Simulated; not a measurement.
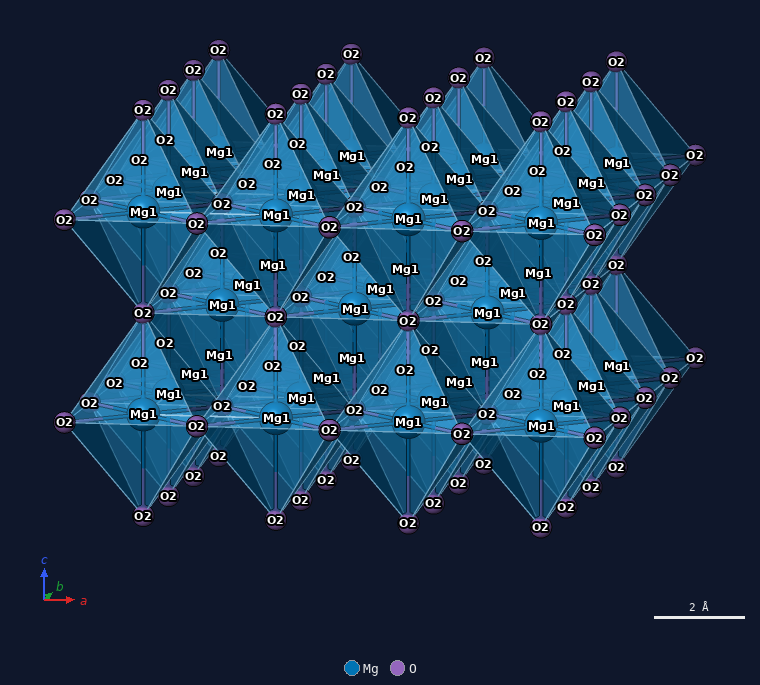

**Figure 1.** The input geometry of run A (polyhedral view of the cell 2 times as large as that of the calculation, set on its symmetry axes, repeated 3 × 3 × 1, seen slightly off an axis; polyhedra are completed across the faces of the cell; atoms are numbered from 1 in the order of the input).

# Mending a single-point calculation on MgO

System: MgO (I4/mmm, 2 atoms in the cell).
Method of run A: DFT, PBE, plane waves, PAW.

The structure derives from an entry of the Crystallography Open Database. Text and figures count atoms from 1; the logs count them from 0 in places.

### The input, run A
```yaml
crystal:
  lattice:
    - [0.0, 2.2864421233, 2.1269229054]
    - [2.1269229054, 0.0, 2.1269229054]
    - [2.1269229054, 2.2864421233, 0.0]
  atoms:
    - { symbol: MGx, position: [0.0, 0.0, 0.0] }
    - { symbol: O, position: [0.5, 0.5, 0.5] }
basis:
  ecutwfc: 420
kpoints:
  mp_grid: { grid: [10, 10, 10] }
hamiltonian:
  xc: pbe
scf:
  occupations: { method: gaussian, width: 0.05 }
  max_iter: 60
output:
  forces: true
  eigenvalues: true
  stress: true
```

Launched with:
```bash
dft run input.yaml --threads 1 --pin off --max-ram 2560MiB --backend cpu --events-out ev --progress --plain --runs-dir out
```

Hardware: 1 thread of Arm Neoverse N1, 24 GiB of memory available, shared host.

### Output (run A)
```
Error: YAML parse error: error: line 7 column 17: `MGx` is not an element symbol (H … Og, case-exact)
 --> <input>:7:17
  |
5 |     - [2.1269229054, 2.2864421233, 0.0]
6 |   atoms:
7 |     - { symbol: MGx, position: [0.0, 0.0, 0.0] }
  |                 ^ `MGx` is not an element symbol (H … Og, case-exact)
8 |     - { symbol: O, position: [0.5, 0.5, 0.5] }
9 | basis:
  |
```

### Diagnose this run and give a change of the input that cures it.

This input holds a deliberate fault: an unknown element (`crystal.atoms[0].symbol`). The program refused the input: “YAML parse error: error: line 7 column 17: `MGx` is not an element symbol (H … Og, case-exact) --> <input>:7:17 | 5 | - [2.1269229054, 2.2864421233, 0.0] 6 | atoms: 7 | - { symbol: MGx, position: [0.0, 0.0, 0.0] } | ^ `MGx` is not an element symbol (H … Og, case-exact) 8 | - { symbol: O, position: [0.5, 0.5, 0.5] } 9 | basis: |”

A run of the same system that converges differs from this input as follows (lines with − go, lines with + come):
```diff
-    - { symbol: MGx, position: [0.0, 0.0, 0.0] }
+    - { symbol: Mg, position: [0.0, 0.0, 0.0] }
-  max_iter: 60
```

### Output, shortened to warnings, some set-up lines, iterations and results (run B)
```
Basis set: ecut = 420 eV, 379 PW (Γ), exchange–correlation on 48×48×48 points (8 copies of the dense FFT grid, shifted against one another)
Symmetry: 16 space group operations
k-points: 102 of 1000
Initial density: superposition of atomic densities (neutral atoms: chi_scale 0, normalization atom), corrected by the library's trained network
[...]
SCF iter   1: F=—  HF=-2494.072259 eV  |F-HF|=—  |Δ(HF+E_count)|=         —  Δρ=8.40e-4  dr2=8.04e-5  ethr=1.77e-3  ⟨swp⟩=5.8  Hψ=7076  notcnv=0
SCF iter   2: F=—  HF=-2494.072293 eV  |F-HF|=—  |Δ(HF+E_count)|=   3.40e-5  Δρ=3.81e-4  dr2=9.77e-6  ethr=5.02e-7  ⟨swp⟩=2.8  Hψ=3044  notcnv=0
SCF iter   3: F=—  HF=-2494.072317 eV  |F-HF|=—  |Δ(HF+E_count)|=   2.44e-5  Δρ=1.92e-4  dr2=1.60e-6  ethr=6.11e-8  ⟨swp⟩=2.4  Hψ=1546  notcnv=0
SCF iter   4: F=—  HF=-2494.072335 eV  |F-HF|=—  |Δ(HF+E_count)|=   1.73e-5  Δρ=3.98e-5  dr2=2.28e-7  ethr=1.00e-8  ⟨swp⟩=2.1  Hψ=1671  notcnv=0
SCF iter   5: F=-2494.072335 eV  HF=-2494.072335 eV  |F-HF|=3.27e-8  |Δ(HF+E_count)|=   1.95e-9  Δρ=1.56e-5  dr2=3.75e-8  ethr=1.43e-9  ⟨swp⟩=1.8  Hψ=1429  notcnv=0
SCF iter   6: F=-2494.072335 eV  HF=-2494.072335 eV  |F-HF|=7.96e-9  |Δ(HF+E_count)|=   8.59e-9  Δρ=7.41e-6  dr2=9.16e-9  ethr=2.35e-10  ⟨swp⟩=2.4  Hψ=3752  notcnv=0
SCF 1 converged in 6 iterations: F = -2494.072335 eV  dr2 = 9.16e-9
SCF converged after 6 iterations
Free energy (F): -2494.072335 eV
Harris-Foulkes:  -2494.072335 eV  (|F-HF|=7.96e-9)
Internal energy: -2494.072335 eV  (E = F + TS)
E sigma→0 (E₀):  -2494.072335 eV
Fermi energy:    8.869745 eV
--- Per-component energies (eV) ---
  E_band       = -312.975873
  E_kinetic    = 253.226486
  E_local      = -1670.158573  (includes V_loc(G=0)·N_el)
  E_nonlocal   = 142.663227
  E_hartree    = 579.142364
  E_xc         = -104.435259
  E_vxc        = -133.762063  (∫ρ·V_xc dr)
  E_paw        = -450.239777  (= ΣΔE_a)
  E_vpaw       = -63.230061  (= ΣTr[D̂ρ^β])
  E_aug_tail   = 0.002456  (compensation charges beyond the density's cutoff)
  E_ewald      = -1244.273259
  E_smearing   = -0.000000  (= −TS)
  E_closure    = -0.000000  (closes the sum)
  Σ components = -2494.072335   (vs F -2494.072335, Δ=0.00e0)
--- Forces (eV/Å), atoms counted from 1 ---
  atom   1  Mg    -0.00000000     0.00000000     0.00000000
  atom   2  O      0.00000000     0.00000000     0.00000000
  max |Σ_I F_I| component: 1.89e-29 eV/Å
--- Stress (GPa, compression-positive) ---
       -5.795652       0.000000       0.000000
        0.000000     -12.620276       0.000000
        0.000000       0.000000      -5.795652
  P = ⅓ Tr σ = -8.0705 GPa (-80.705 kbar)
```

### The two runs side by side

| quantity | run A | run B |
| --- | --- | --- |
| outcome | refused | converged |
| free energy per atom (eV) | – | −1247.0362 |
| gap on the mesh (eV) | – | 3.71 |
| pressure (GPa) | – | −8.07 |
| volume per atom (Å³) | – | 10.34 |
| largest force (eV/Å) | – | 0.000 |
| SCF iterations | – | 6 |
| irreducible k-points | – | 102 |
| plane waves at Γ | – | 379 |
